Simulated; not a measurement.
## Zn₈H₂CSe₈O: geometry relaxation (part 2 of 4)

Zn₈H₂CSe₈O (slab, 20 atoms in the cell); DFT PBE+D3(BJ), scalar-relativistic, plane waves, PAW, no spin polarisation; cutoff 420 eV, 2×2×1 k-mesh, Gaussian smearing of 0.05 eV. The structure derives from an entry of the Crystallography Open Database. The input holds or restrains some coordinates. It belongs to a series of runs on one base structure; here: 1 CH2O a cell, tilted, over a top Se site.

Geometry of the input (Å; fractional positions):
```
7.9973  0.0000  0.0000
-3.9986  6.9259  0.0000
0.0000  0.0000  23.6631
Se 0.5000  0.0000  0.3381
Se 0.5000  0.5000  0.3381
Se 0.0000  0.0000  0.3381
Se 0.0000  0.5000  0.3381
Zn 0.1667  0.8333  0.3726
Zn 0.1667  0.3333  0.3726
Zn 0.6667  0.8333  0.3726
Zn 0.6667  0.3333  0.3726
Se 0.6667  0.8333  0.4874
Se 0.6667  0.3333  0.4874
Se 0.1667  0.8333  0.4874
Se 0.1667  0.3333  0.4874
Zn 0.3333  0.6667  0.4561
Zn 0.3333  0.1667  0.4561
Zn 0.8333  0.6667  0.4561
Zn 0.8333  0.1667  0.4561
C  0.2445  0.3492  0.6223
O  0.2094  0.2070  0.6501
H  0.3535  0.4915  0.6365
H  0.1667  0.3333  0.5833
```

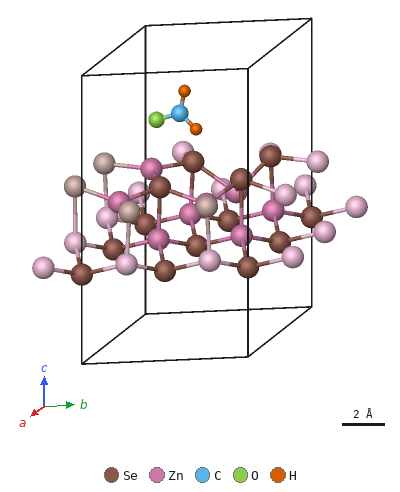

**Figure 1.** The geometry at step 49 of the log (ball-and-stick view of the cell of the calculation, with the vacuum cut short, seen slightly off an axis; neighbours outside the cell are drawn fainter).

Output, continued:
```
relax step  29: F+E_penalty+E_count = -71165.34859499 eV  Δ(F+E_penalty+E_count) = -1.973e-3 eV  max|allowed force component| = 9.522e-2 eV/Å  Δτ_max = 0.0973 Å  (6 SCF iters, dr2 threshold 1.04e-5 eV, accepted)
SCF 30 converged in 5 iterations: F = -71165.350768 eV  dr2 = 7.68e-6
relax step  30: F+E_penalty+E_count = -71165.35076781 eV  Δ(F+E_penalty+E_count) = -2.173e-3 eV  max|allowed force component| = 2.024e-1 eV/Å  Δτ_max = 0.0675 Å  (5 SCF iters, dr2 threshold 7.90e-6 eV, accepted)
SCF 31 converged in 5 iterations: F = -71165.352836 eV  dr2 = 2.64e-6
relax step  31: F+E_penalty+E_count = -71165.35283629 eV  Δ(F+E_penalty+E_count) = -2.068e-3 eV  max|allowed force component| = 1.634e-1 eV/Å  Δτ_max = 0.0456 Å  (5 SCF iters, dr2 threshold 3.57e-5 eV, accepted)
SCF 32 converged in 6 iterations: F = -71165.357193 eV  dr2 = 4.91e-6
relax step  32: F+E_penalty+E_count = -71165.35719253 eV  Δ(F+E_penalty+E_count) = -4.356e-3 eV  max|allowed force component| = 1.361e-1 eV/Å  Δτ_max = 0.1431 Å  (6 SCF iters, dr2 threshold 1.74e-5 eV, accepted)
SCF 33 converged in 7 iterations: F = -71165.356427 eV  dr2 = 6.77e-7
relax step  33: F+E_penalty+E_count = -71165.35642729 eV  Δ(F+E_penalty+E_count) = +7.652e-4 eV  max|allowed force component| = 3.611e-1 eV/Å  Δτ_max = 0.1949 Å  (7 SCF iters, dr2 threshold 1.21e-5 eV, rejected (line search))
SCF 34 converged in 8 iterations: F = -71165.359371 eV  dr2 = 7.52e-8
relax step  34: F+E_penalty+E_count = -71165.35937108 eV  Δ(F+E_penalty+E_count) = -2.179e-3 eV  max|allowed force component| = 1.539e-1 eV/Å  Δτ_max = 0.0974 Å  (8 SCF iters, accepted)
SCF 35 converged in 6 iterations: F = -71165.363484 eV  dr2 = 1.94e-6
relax step  35: F+E_penalty+E_count = -71165.36348353 eV  Δ(F+E_penalty+E_count) = -4.112e-3 eV  max|allowed force component| = 1.958e-1 eV/Å  Δτ_max = 0.0975 Å  (6 SCF iters, dr2 threshold 1.64e-5 eV, accepted)
SCF 36 converged in 5 iterations: F = -71165.365352 eV  dr2 = 5.50e-6
relax step  36: F+E_penalty+E_count = -71165.36535180 eV  Δ(F+E_penalty+E_count) = -1.868e-3 eV  max|allowed force component| = 1.842e-1 eV/Å  Δτ_max = 0.0740 Å  (5 SCF iters, dr2 threshold 3.83e-5 eV, accepted)
SCF 37 converged in 5 iterations: F = -71165.367660 eV  dr2 = 2.37e-5
relax step  37: F+E_penalty+E_count = -71165.36766006 eV  Δ(F+E_penalty+E_count) = -2.308e-3 eV  max|allowed force component| = 2.505e-1 eV/Å  Δτ_max = 0.0984 Å  (5 SCF iters, dr2 threshold 3.00e-5 eV, accepted)
SCF 38 converged in 5 iterations: F = -71165.369847 eV  dr2 = 1.34e-5
relax step  38: F+E_penalty+E_count = -71165.36984727 eV  Δ(F+E_penalty+E_count) = -2.187e-3 eV  max|allowed force component| = 2.681e-1 eV/Å  Δτ_max = 0.0732 Å  (5 SCF iters, dr2 threshold 5.55e-5 eV, accepted)
SCF 39 converged in 5 iterations: F = -71165.373799 eV  dr2 = 3.53e-5
relax step  39: F+E_penalty+E_count = -71165.37379905 eV  Δ(F+E_penalty+E_count) = -3.952e-3 eV  max|allowed force component| = 3.436e-1 eV/Å  Δτ_max = 0.1489 Å  (5 SCF iters, dr2 threshold 7.19e-5 eV, accepted)
SCF 40 converged in 5 iterations: F = -71165.363314 eV  dr2 = 2.29e-5
relax step  40: F+E_penalty+E_count = -71165.36331432 eV  Δ(F+E_penalty+E_count) = +1.048e-2 eV  max|allowed force component| = 5.987e-1 eV/Å  Δτ_max = 0.1512 Å  (5 SCF iters, dr2 threshold 1.00e-4 eV, rejected (line search))
SCF 41 converged in 8 iterations: F = -71165.377877 eV  dr2 = 9.28e-9
relax step  41: F+E_penalty+E_count = -71165.37787686 eV  Δ(F+E_penalty+E_count) = -4.078e-3 eV  max|allowed force component| = 3.057e-1 eV/Å  Δτ_max = 0.0486 Å  (8 SCF iters, accepted)
SCF 42 converged in 5 iterations: F = -71165.386169 eV  dr2 = 3.29e-5
relax step  42: F+E_penalty+E_count = -71165.38616919 eV  Δ(F+E_penalty+E_count) = -8.292e-3 eV  max|allowed force component| = 3.128e-1 eV/Å  Δτ_max = 0.0976 Å  (5 SCF iters, dr2 threshold 7.40e-5 eV, accepted)
SCF 43 converged in 5 iterations: F = -71165.385539 eV  dr2 = 2.26e-5
relax step  43: F+E_penalty+E_count = -71165.38553910 eV  Δ(F+E_penalty+E_count) = +6.301e-4 eV  max|allowed force component| = 7.187e-1 eV/Å  Δτ_max = 0.1497 Å  (5 SCF iters, dr2 threshold 7.75e-5 eV, rejected (line search))
SCF 44 converged in 8 iterations: F = -71165.394670 eV  dr2 = 1.80e-8
relax step  44: F+E_penalty+E_count = -71165.39467050 eV  Δ(F+E_penalty+E_count) = -8.501e-3 eV  max|allowed force component| = 3.141e-1 eV/Å  Δτ_max = 0.0749 Å  (8 SCF iters, accepted)
SCF 45 converged in 5 iterations: F = -71165.401032 eV  dr2 = 7.52e-6
relax step  45: F+E_penalty+E_count = -71165.40103175 eV  Δ(F+E_penalty+E_count) = -6.361e-3 eV  max|allowed force component| = 3.852e-1 eV/Å  Δτ_max = 0.0729 Å  (5 SCF iters, dr2 threshold 9.87e-5 eV, accepted)
SCF 46 converged in 5 iterations: F = -71165.410980 eV  dr2 = 1.20e-5
relax step  46: F+E_penalty+E_count = -71165.41098028 eV  Δ(F+E_penalty+E_count) = -9.949e-3 eV  max|allowed force component| = 4.037e-1 eV/Å  Δτ_max = 0.1125 Å  (5 SCF iters, dr2 threshold 1.00e-4 eV, accepted)
SCF 47 converged in 5 iterations: F = -71165.418783 eV  dr2 = 1.44e-5
relax step  47: F+E_penalty+E_count = -71165.41878286 eV  Δ(F+E_penalty+E_count) = -7.803e-3 eV  max|allowed force component| = 3.459e-1 eV/Å  Δτ_max = 0.1648 Å  (5 SCF iters, dr2 threshold 1.00e-4 eV, accepted)
SCF 48 converged in 6 iterations: F = -71165.431008 eV  dr2 = 2.95e-5
relax step  48: F+E_penalty+E_count = -71165.43100847 eV  Δ(F+E_penalty+E_count) = -1.223e-2 eV  max|allowed force component| = 7.888e-2 eV/Å  Δτ_max = 0.2000 Å  (6 SCF iters, dr2 threshold 8.78e-5 eV, accepted)
SCF 49 converged in 8 iterations: F = -71165.406976 eV  dr2 = 2.58e-8
relax step  49: F+E_penalty+E_count = -71165.40697576 eV  Δ(F+E_penalty+E_count) = +2.403e-2 eV  max|allowed force component| = 8.308e-1 eV/Å  Δτ_max = 0.1944 Å  (8 SCF iters, rejected (line search))
SCF 50 converged in 8 iterations: F = -71165.436608 eV  dr2 = 8.81e-9
relax step  50: F+E_penalty+E_count = -71165.43660768 eV  Δ(F+E_penalty+E_count) = -5.599e-3 eV  max|allowed force component| = 5.135e-2 eV/Å  Δτ_max = 0.0972 Å  (8 SCF iters, accepted)
SCF 51 converged in 7 iterations: F = -71165.440491 eV  dr2 = 9.65e-8
relax step  51: F+E_penalty+E_count = -71165.44049123 eV  Δ(F+E_penalty+E_count) = -3.884e-3 eV  max|allowed force component| = 6.943e-2 eV/Å  Δτ_max = 0.0950 Å  (7 SCF iters, accepted)
SCF 52 converged in 8 iterations: F = -71165.444544 eV  dr2 = 6.30e-8
relax step  52: F+E_penalty+E_count = -71165.44454397 eV  Δ(F+E_penalty+E_count) = -4.053e-3 eV  max|allowed force component| = 1.220e-1 eV/Å  Δτ_max = 0.1471 Å  (8 SCF iters, dr2 threshold 2.04e-6 eV, accepted)
SCF 53 converged in 6 iterations: F = -71165.447658 eV  dr2 = 1.43e-6
relax step  53: F+E_penalty+E_count = -71165.44765818 eV  Δ(F+E_penalty+E_count) = -3.114e-3 eV  max|allowed force component| = 1.440e-1 eV/Å  Δτ_max = 0.1663 Å  (6 SCF iters, dr2 threshold 1.49e-5 eV, accepted)
SCF 54 converged in 6 iterations: F = -71165.444376 eV  dr2 = 6.94e-6
relax step  54: F+E_penalty+E_count = -71165.44437583 eV  Δ(F+E_penalty+E_count) = +3.282e-3 eV  max|allowed force component| = 4.249e-1 eV/Å  Δτ_max = 0.1954 Å  (6 SCF iters, dr2 threshold 2.07e-5 eV, rejected (line search))
SCF 55 converged in 8 iterations: F = -71165.443138 eV  dr2 = 4.75e-8
relax step  55: F+E_penalty+E_count = -71165.44313795 eV  Δ(F+E_penalty+E_count) = +4.520e-3 eV  max|allowed force component| = 3.144e-1 eV/Å  Δτ_max = 0.0977 Å  (8 SCF iters, rejected (line search))
SCF 56 converged in 8 iterations: F = -71165.448061 eV  dr2 = 2.27e-8
relax step  56: F+E_penalty+E_count = -71165.44806118 eV  Δ(F+E_penalty+E_count) = -4.030e-4 eV  max|allowed force component| = 1.583e-1 eV/Å  Δτ_max = 0.0466 Å  (8 SCF iters, accepted)
SCF 57 converged in 6 iterations: F = -71165.444784 eV  dr2 = 1.65e-6
relax step  57: F+E_penalty+E_count = -71165.44478427 eV  Δ(F+E_penalty+E_count) = +3.277e-3 eV  max|allowed force component| = 3.523e-1 eV/Å  Δτ_max = 0.0963 Å  (6 SCF iters, dr2 threshold 2.50e-5 eV, rejected (line search))
SCF 58 converged in 7 iterations: F = -71165.449714 eV  dr2 = 9.00e-8
relax step  58: F+E_penalty+E_count = -71165.44971362 eV  Δ(F+E_penalty+E_count) = -1.652e-3 eV  max|allowed force component| = 2.463e-2 eV/Å  Δτ_max = 0.0481 Å  (7 SCF iters, accepted)
SCF 59 converged in 7 iterations: F = -71165.450047 eV  dr2 = 3.47e-8
relax step  59: F+E_penalty+E_count = -71165.45004732 eV  Δ(F+E_penalty+E_count) = -3.337e-4 eV  max|allowed force component| = 6.286e-2 eV/Å  Δτ_max = 0.0488 Å  (7 SCF iters, accepted)
SCF 60 converged in 6 iterations: F = -71165.450229 eV  dr2 = 9.90e-8
relax step  60: F+E_penalty+E_count = -71165.45022874 eV  Δ(F+E_penalty+E_count) = -1.814e-4 eV  max|allowed force component| = 6.701e-2 eV/Å  Δτ_max = 0.0263 Å  (6 SCF iters, accepted)
SCF 61 converged in 6 iterations: F = -71165.450564 eV  dr2 = 6.53e-7
relax step  61: F+E_penalty+E_count = -71165.45056391 eV  Δ(F+E_penalty+E_count) = -3.352e-4 eV  max|allowed force component| = 6.372e-2 eV/Å  Δτ_max = 0.0601 Å  (6 SCF iters, dr2 threshold 4.49e-6 eV, accepted)
SCF 62 converged in 5 iterations: F = -71165.450706 eV  dr2 = 1.32e-6
relax step  62: F+E_penalty+E_count = -71165.45070550 eV  Δ(F+E_penalty+E_count) = -1.416e-4 eV  max|allowed force component| = 5.477e-2 eV/Å  Δτ_max = 0.0299 Å  (5 SCF iters, dr2 threshold 3.67e-6 eV, accepted)
SCF 63 converged in 6 iterations: F = -71165.450569 eV  dr2 = 2.73e-7
relax step  63: F+E_penalty+E_count = -71165.45056875 eV  Δ(F+E_penalty+E_count) = +1.368e-4 eV  max|allowed force component| = 9.357e-2 eV/Å  Δτ_max = 0.0354 Å  (6 SCF iters, dr2 threshold 2.22e-6 eV, rejected (line search))
SCF 64 converged in 7 iterations: F = -71165.450706 eV  dr2 = 6.28e-8
relax step  64: F+E_penalty+E_count = -71165.45070635 eV  Δ(F+E_penalty+E_count) = -8.450e-7 eV  max|allowed force component| = 5.529e-2 eV/Å  Δτ_max = 0.0000 Å  (7 SCF iters, accepted)
SCF 65 converged in 6 iterations: F = -71165.450586 eV  dr2 = 4.35e-7
relax step  65: F+E_penalty+E_count = -71165.45058569 eV  Δ(F+E_penalty+E_count) = +1.207e-4 eV  max|allowed force component| = 8.719e-2 eV/Å  Δτ_max = 0.0418 Å  (6 SCF iters, dr2 threshold 2.26e-6 eV, rejected (line search))
SCF 66 converged in 7 iterations: F = -71165.450757 eV  dr2 = 1.66e-8
relax step  66: F+E_penalty+E_count = -71165.45075735 eV  Δ(F+E_penalty+E_count) = -5.101e-5 eV  max|allowed force component| = 6.417e-2 eV/Å  Δτ_max = 0.0207 Å  (7 SCF iters, accepted)
SCF 67 converged in 5 iterations: F = -71165.450923 eV  dr2 = 3.52e-6
relax step  67: F+E_penalty+E_count = -71165.45092284 eV  Δ(F+E_penalty+E_count) = -1.655e-4 eV  max|allowed force component| = 9.493e-2 eV/Å  Δτ_max = 0.0424 Å  (5 SCF iters, dr2 threshold 4.12e-6 eV, accepted)
SCF 68 converged in 5 iterations: F = -71165.451230 eV  dr2 = 1.72e-6
relax step  68: F+E_penalty+E_count = -71165.45122975 eV  Δ(F+E_penalty+E_count) = -3.069e-4 eV  max|allowed force component| = 4.039e-2 eV/Å  Δτ_max = 0.0357 Å  (5 SCF iters, dr2 threshold 9.01e-6 eV, accepted)
SCF iter   1: F=—  HF=-71165.451577 eV  |F-HF|=—  |Δ(HF+E_count)|=         —  Δρ=5.44e-4  dr2=1.83e-3  ethr=7.03e-6  p=0.671 e·Å  D=9.26e-2 V/Å  ΔV_dip=-2.19 eV  dr2_dipole=1.14e-7  V_vac-E_F(+/−)=3.40/5.59 eV  ⟨swp⟩=3.0  Hψ=1145  notcnv=0  defer=77
efield: sawtooth ramp at fractional position 0.9741 (handed on by an earlier solve), width 0.0400; the density the first Hamiltonian is built on has a dipole p = 0.671 e·Å; the dipole correction subtracts the counter field D = 9.26e-2 V/Å, which shifts the + side's vacuum level by -2.19 eV against the − side's; the planar-averaged density in the ramp window peaks in size at 6.0e-6 e/Å³
preconditioner: auto → Resta (q_TF=auto, 2.050 Å⁻¹)  ε∞=2.6  [insulator: Δε(μ)=1.029 eV  Ē_g=10.212 eV  σ=0.050 eV  W_gap=1.00  n_scr=188 (ndim 8)  ℏωp=12.7 eV  f_vac=0.680  D(μ)=0.00/eV (n_scr^D=0)  ε∞_Penn≈2.6  vacuum switching on, ρ_ref=7.6e-3 e/Å³]
SCF iter   2: F=—  HF=-71165.451179 eV  |F-HF|=—  |Δ(HF+E_count)|=   3.98e-4  Δρ=2.42e-4  dr2=2.98e-4  ethr=7.76e-7  p=0.671 e·Å  D=9.26e-2 V/Å  ΔV_dip=-2.19 eV  dr2_dipole=4.37e-8  V_vac-E_F(+/−)=3.40/5.59 eV  ⟨swp⟩=2.0  Hψ=909  notcnv=0  defer=77
SCF iter   3: F=—  HF=-71165.451155 eV  |F-HF|=—  |Δ(HF+E_count)|=   2.38e-5  Δρ=3.88e-5  dr2=1.10e-5  ethr=1.26e-7  p=0.671 e·Å  D=9.27e-2 V/Å  ΔV_dip=-2.19 eV  dr2_dipole=1.49e-7  V_vac-E_F(+/−)=3.40/5.59 eV  ⟨swp⟩=2.2  Hψ=745  notcnv=0  defer=77
SCF iter   4: F=—  HF=-71165.451292 eV  |F-HF|=—  |Δ(HF+E_count)|=   1.37e-4  Δρ=2.86e-5  dr2=9.30e-6  ethr=4.68e-9  p=0.671 e·Å  D=9.26e-2 V/Å  ΔV_dip=-2.19 eV  dr2_dipole=4.74e-7  V_vac-E_F(+/−)=3.40/5.59 eV  ⟨swp⟩=3.0  Hψ=1012  notcnv=0  defer=77
SCF iter   5: F=—  HF=-71165.451289 eV  |F-HF|=—  |Δ(HF+E_count)|=   2.84e-6  Δρ=3.42e-6  dr2=1.72e-7  ethr=3.94e-9  p=0.671 e·Å  D=9.27e-2 V/Å  ΔV_dip=-2.19 eV  dr2_dipole=1.09e-8  V_vac-E_F(+/−)=3.40/5.59 eV  ⟨swp⟩=2.0  Hψ=801  notcnv=0  defer=77
SCF iter   6: F=-71165.451289 eV  HF=-71165.451289 eV  |F-HF|=9.76e-9  |Δ(HF+E_count)|=   1.24e-7  Δρ=1.51e-6  dr2=3.85e-8  ethr=4.24e-11  p=0.671 e·Å  D=9.27e-2 V/Å  ΔV_dip=-2.19 eV  dr2_dipole=3.58e-9  V_vac-E_F(+/−)=3.40/5.59 eV  ⟨swp⟩=15.5  Hψ=4554  notcnv=0
SCF 69 converged in 6 iterations: F = -71165.451289 eV  dr2 = 3.85e-8
relax step  69: F+E_penalty+E_count = -71165.45128932 eV  Δ(F+E_penalty+E_count) = -5.957e-5 eV  max|allowed force component| = 3.914e-2 eV/Å  Δτ_max = 0.0133 Å  (6 SCF iters, accepted)
```

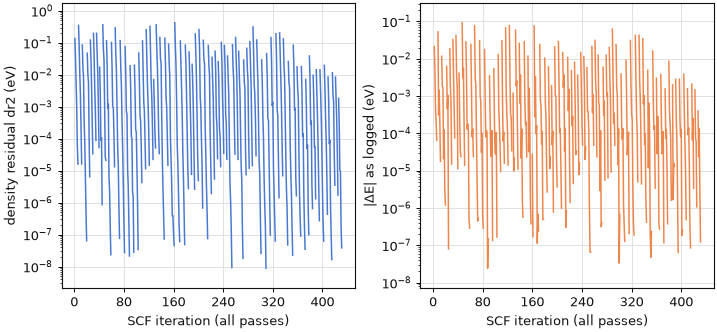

**Figure 2.** Convergence of the self-consistent field: density residual dr2 and size of the energy change against the SCF iteration. The dotted lines part the SCF passes of the relaxation: geometry steps, rejected trials and re-solves on a re-selected basis. The 69 passes take 3 to 9 iterations each, 431 in all.

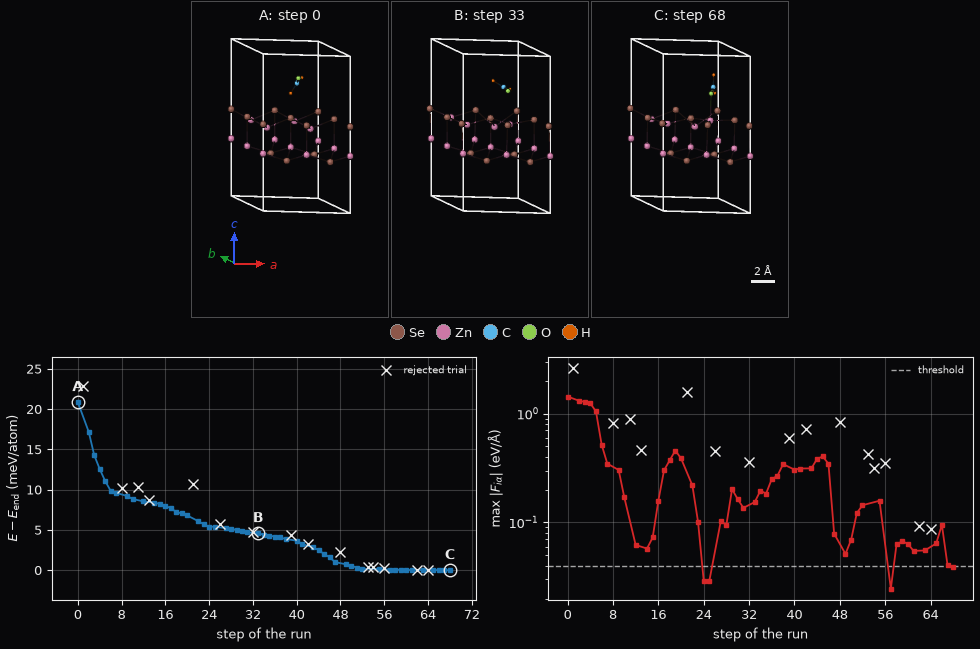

**Figure 3.** Frames of the restrained relaxation (ball-and-stick view of the cell of the calculation, with the vacuum cut short (origin shifted), seen slightly off an axis) above the curves, on which the letters mark them (the first geometry is step 0 here and step 1 in the log).

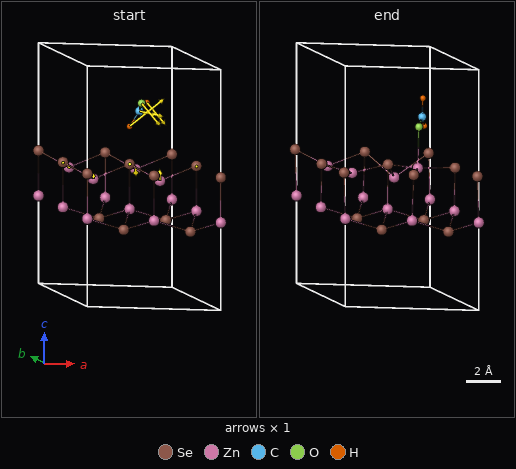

**Figure 4.** Before (left) and after (right) the restrained relaxation, at one scale (ball-and-stick view of the cell of the calculation, with the vacuum cut short (origin shifted), seen slightly off an axis). The yellow arrows give the displacements, at true length. The energy falls by 20.9 meV per atom in 68 geometry steps. The largest force component left free by the constraints goes from 1.4 to 0.039 eV/Å. The line search rejected the trial steps at points 1, 8, 11, 13, 21, 26, 32, 39 and more (counted from 0) and went back. H20 moves most: 2.68 Å. Largest moves by element: H 2.68 Å, O 1.81 Å, C 1.52 Å, Zn 0.76 Å, Se 0.21 Å. The cell doesn't change. Among the contacts that change: Zn14–O18 4.742 → 2.457 Å, Zn8–Se10 2.716 → 2.589 Å, Se12–Zn13 2.424 → 2.539 Å, Se9–Zn13 2.424 → 2.533 Å. Among the angles that change: Zn8–Se10–Zn14 72.2° → 91.4°, Zn6–Se12–Zn14 72.2° → 89.3°, Zn5–Se11–Zn14 72.2° → 88.2°. (Atoms are counted from 1 in the order of the input.)

```
WARN: The output density's exchange-correlation potential varies sharply where the density is thin. Do not read a vacuum level from v_tot or v_xc, or from such a field of the output density. On a cell that repeats whose density bears no net charge and no dipole along the vacuum's axis use v_es (v_loc + v_h of the components); under efield.dipole_correction with no amplitude use v_es + v_field, which holds any external_charges[].barrier, or the levels of the report's work_function block, which leave it out; under a non-zero efield.amplitude the vacuum is tilted and has no level; on a cell that repeats and bears such a dipole with no correction it is tilted too, and efield.dipole_correction with no amplitude gives each side of its ramp a level where efield: is served; in a cell that repeats whose density bears a net charge (total_charge, or a fill off its count) it is curved and has none; of a slab under crystal.periodic whose density bears no net charge use v_es, which has a level on each side, short of where the two are joined; of another it falls or rises all the way out and has none; of a slab beside external_charges read slab_vacuum_level instead, which it has where they leave it neutral. The grid or the basis barely resolves most such structure, and the values can differ between equally converged runs; as a rule a tighter scf.convergence.dr2_threshold does not remove it. Where the density itself ripples (under the LDA too) a higher basis.ecutwfc lessens it. The files hold the spikes' plane waves up to the density's cutoff. Files: v_tot_of_output_density and the like, and their columns of v_z.tsv (output.write_potential); v_xc_of_output_density and the like, and their columns of v_comp_z.tsv (output.write_potential_components). Measured: with its Gaussian average of σ = 0.25 Å subtracted twice, the exchange-correlation potential is over 0.1 eV at 227 of the grid points where the equally averaged density (valence and model cores) is under 1e-3 e/Å³, and 0.443 eV at the most among them, at an averaged density of 9.0e-4 e/Å³. The input density's (outcome.potential() and, of a run that writes arrays, v_tot and v_xc) is over 0.1 eV, so measured, at 229 points of its own thin density, 0.446 eV at the most. See output.write_potential in the manual, Limitations
SCF converged after 6 iterations
Free energy (F): -71165.451289 eV
Harris-Foulkes:  -71165.451289 eV  (|F-HF|=9.76e-9)
Internal energy: -71165.451289 eV  (E = F + TS)
E sigma→0 (E₀):  -71165.451289 eV
Fermi energy:    -0.865056 eV
Dipole field:    D = 0.092696 V/Å  (p = 0.671407 e·Å, saw-weighted, corrected)
Work function:   Φ+ = 3.3958 eV   Φ− = 5.5893 eV
Levels:          The Fermi level and band energies are counted from a zero that moves with the ramp; work functions are not
```

Cost: the PBE+D3(BJ) relaxation behind this (20 atoms in its input) took 9.2 min (wall time) on 4 threads of Intel Xeon 6975P-C (Granite Rapids), with a peak memory of 3.6 GiB. The command was `dft run input.yaml --threads 4 --pin off --max-ram 10240MiB --backend cpu --events-out ev --progress --plain --runs-dir out`. The host was shared, so the time is rough. The program was a development build.
